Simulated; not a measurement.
Cell and atoms:

```
Fe Cl O
1.0
     3.31474    0.00000    0.00000
     0.00000    3.76675    0.00000
     0.00000    0.00000    7.68417
Fe Cl O
2 2 2
Cartesian
  1.6574 0.0000 0.7454
  0.0000 1.8834 6.9388
  0.0000 0.0000 2.3437
  1.6574 1.8834 5.3405
  0.0000 0.0000 7.0464
  1.6574 1.8834 0.6378
```

Work out the structure from the coordinates.

The formula is FeClO. The atoms follow space group Pmmn (No. 59); the Bravais lattice is primitive orthorhombic. Cell content 2 Fe, 2 Cl, 2 O; Z = 2. The coordination shell of Fe holds four O and two Cl in a distorted octahedral arrangement (1.89 to 2.16 Å to O, 2.30 Å to Cl). Cl is linked to two Fe in a bent arrangement at 2.30 Å. Around each O lie four Fe at 1.89 to 2.16 Å. The contacts within bonding distance build FeClO layers parallel to (001).

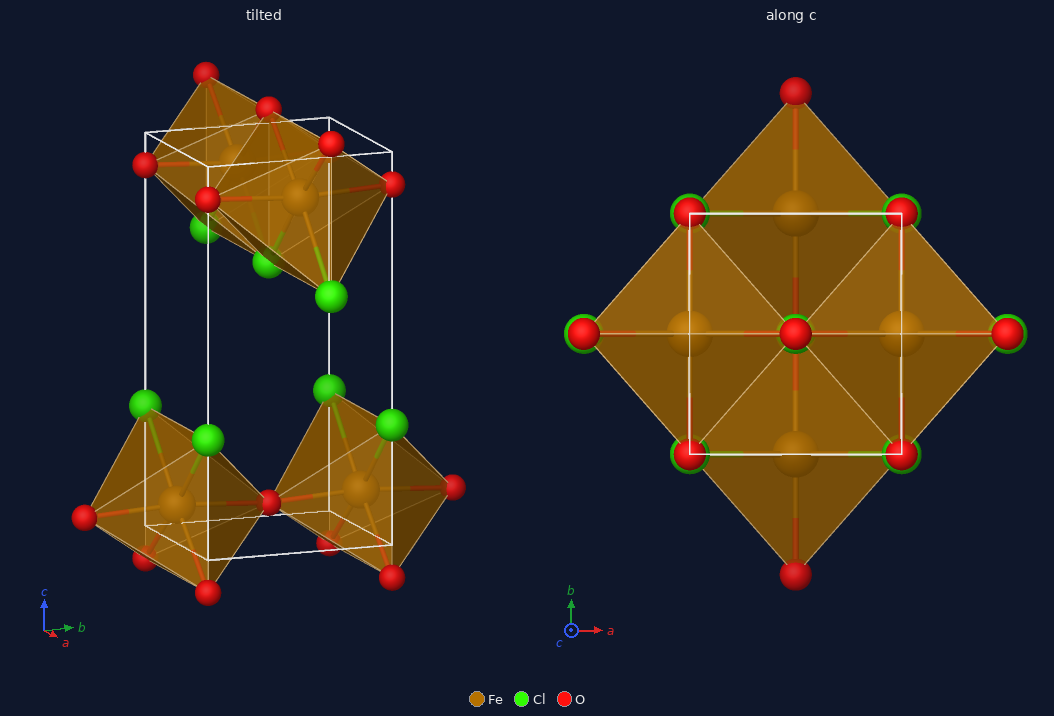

Structure drawing (polyhedral), viewed slightly off an axis and along the c axis. The edges of the conventional unit cell are marked. Some neighbours outside the box are added.

Shown is a structure as deposited in the Crystallography Open Database, scaled to 101.4 % of the listed volume, as it stood before any relaxation. It went into a calculation with the program.

At this level of theory the cell isn't at rest (compressed, at 9 GPa), so its distances can differ from those at equilibrium, the more so the softer the solid.

Run time: the run behind this (6 atoms in its input) took 1.8 min (wall time) on one thread (processor not recorded). The program was a development build.
